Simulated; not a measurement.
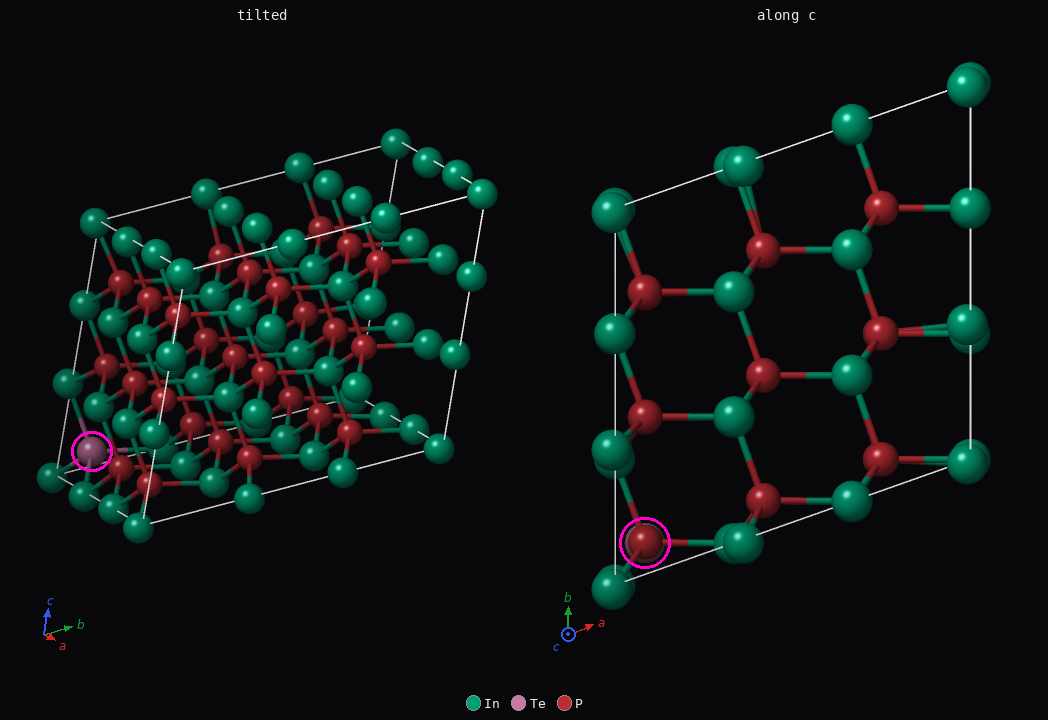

We look at a ball-and-stick model of the crystal slightly off an axis and along the c axis. The simulation cell is outlined; an atom on or near a face, edge or corner is repeated at each equivalent position.

The composition is In$_{27}$TeP$_{26}$.

Question: To which atoms is each P bonded?

Answer: Each P has four In in a tetrahedral arrangement.

Question: What element is marked by the ring, and how is it coordinated?

Answer: It is the only tellurium atom in the cell, bonded to four In in a tetrahedral arrangement.

Question: Describe the bonded network.

Answer: The bonds build a three-dimensional framework.

The structure was taken from a structure as deposited in the Crystallography Open Database, repeated into a supercell with a point defect put in. The atoms were relaxed in a fixed cell with the program, DFT, PBE, plane-wave PAW, scalar-relativistic, frozen cores.

At this level of theory the cell isn't at rest (compressed, at 4 GPa), so its distances can differ from those at equilibrium, the more so the softer the solid.

Timing: the run behind this (54 atoms in its input) took 2.5 min of wall time on 4 threads of Intel Xeon Platinum 8488C (Sapphire Rapids), with a peak memory of 5.6 GiB. The host was shared, so the time is rough. The program was a development build.
